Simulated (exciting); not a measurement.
**Energy of Ti along an even scaling of the cell**

System: Ti (1 atom in the cell).
Method: Kohn-Sham DFT of a periodic cell, OLYP, all-electron LAPW+lo, shipped species files, no spin polarisation (exciting sodium).

The 7 runs differ only in the geometry, by an even scaling of the cell at fixed fractional positions. The structure derives from an entry of the Crystallography Open Database.

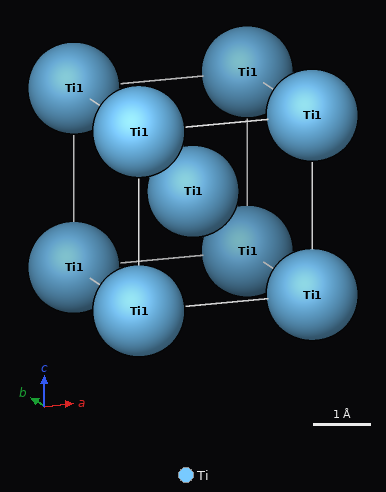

Figure 1. The structure of run 4 (spheres-only view of the cell 2 times as large as that of the calculation, set on its symmetry axes, seen slightly off an axis; atoms are numbered from 1 in the order of the input).

**Input of run 4**
```
<input>
  <title>Ti</title>
  <structure speciespath="./" tshift="false">
    <crystal scale="5.3711598245">
      <basevect>-0.577350269185 0.577350269185 0.577350269185</basevect>
      <basevect>0.577350269185 -0.577350269185 0.577350269185</basevect>
      <basevect>0.577350269185 0.577350269185 -0.577350269185</basevect>
    </crystal>
    <species speciesfile="Ti.xml" rmt="2">
      <atom coord="0.000000000000 0.000000000000 0.000000000000"/>
    </species>
  </structure>
  <groundstate do="fromscratch" ngridk="11 11 11" rgkmax="8" gmaxvr="14" lmaxapw="10" lmaxmat="10" lmaxvr="8" stype="Gaussian" swidth="0.00183747" nempty="12" ValenceRelativity="iora*" epsengy="1e-06" epspot="1e-06" maxscl="80" outputlevel="normal">
    <libxc exchange="XC_GGA_X_OPTX" correlation="XC_GGA_C_LYP"/>
  </groundstate>
</input>
```

Command:
```bash
OMP_NUM_THREADS=1 exciting_smp
```

Lattice vectors (Å) and fractional positions of run 4:
```
  -1.641000    1.641000    1.641000
   1.641000   -1.641000    1.641000
   1.641000    1.641000   -1.641000
Ti  0.000000  0.000000  0.000000
```

Run 5 has the same physical settings and fractional positions; its lattice vectors (Å) are:
```
  -1.651868    1.651868    1.651868
   1.651868   -1.651868    1.651868
   1.651868    1.651868   -1.651868
```

**Results, with one run withheld**

```tsv
run	volume per atom (Å³)	free energy per atom, from the lowest run given (meV)
1	16.616	7.48
2	16.969	1.34
3	17.323	0.00
4	17.676	2.78
5	18.030	?
6	18.383	20.76
7	18.737	34.61
```

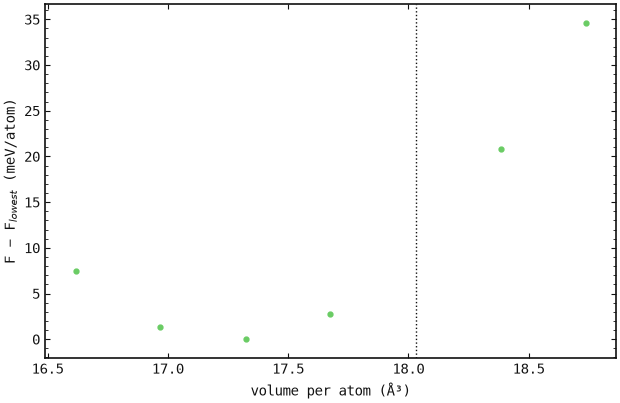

Figure 2. Free energy per atom of the runs given; the dotted line marks run 5.

Fit the runs given and predict run 5.

A cubic polynomial in V^(−2/3) (the Birch–Murnaghan form), fitted to the 6 runs given, misses them by at most 0.16 meV per atom. With x = V^(−2/3) − 0.14784 Å⁻², it reads F = 1.8422 − 2080.7 x + 5.3952e+05 x² − 7.4996e+05 x³ (meV per atom). At run 5 it gives 9.98 meV per atom, and the run itself gives 9.90. The fit has its minimum at 17.252 Å³ per atom, where V d²F/dV² gives 99.1 GPa: the bulk modulus at this level, since symmetry fixes the shape and the positions.

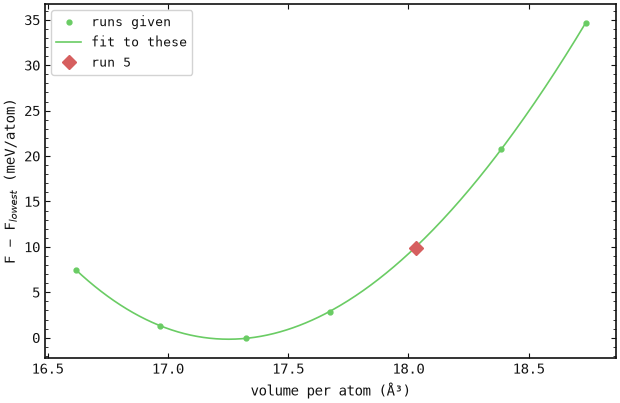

Figure 3. The fit and the withheld run.

**Some lines of the output (run 5)**
```
[...]
 Absolute change in total energy   (target) :  0.246566E-04  ( 0.100000E-05)
 Total energy                               :      -854.12706527
 Fermi energy                               :         0.31372849
 DOS at Fermi energy (states/Ha/cell)       :       123.45730095
 Absolute change in total energy   (target) :  0.384649E-05  ( 0.100000E-05)
 Total energy                               :      -854.12706481
 Fermi energy                               :         0.31372850
 DOS at Fermi energy (states/Ha/cell)       :       123.45730007
 Absolute change in total energy   (target) :  0.465269E-06  ( 0.100000E-05)
 Total energy                               :      -854.12706466
 DOS at Fermi energy (states/Ha/cell)       :       123.45729636
 Absolute change in total energy   (target) :  0.146958E-06  ( 0.100000E-05)
 Total energy                               :      -854.12706473
 DOS at Fermi energy (states/Ha/cell)       :       123.45729332
```

Time and hardware: 7 timed runs behind this (OLYP equation of state) took 34 to 41 s of wall time each (median 38 s), on one thread of Arm Neoverse N1. The hosts were shared with other jobs, which can slow a run.
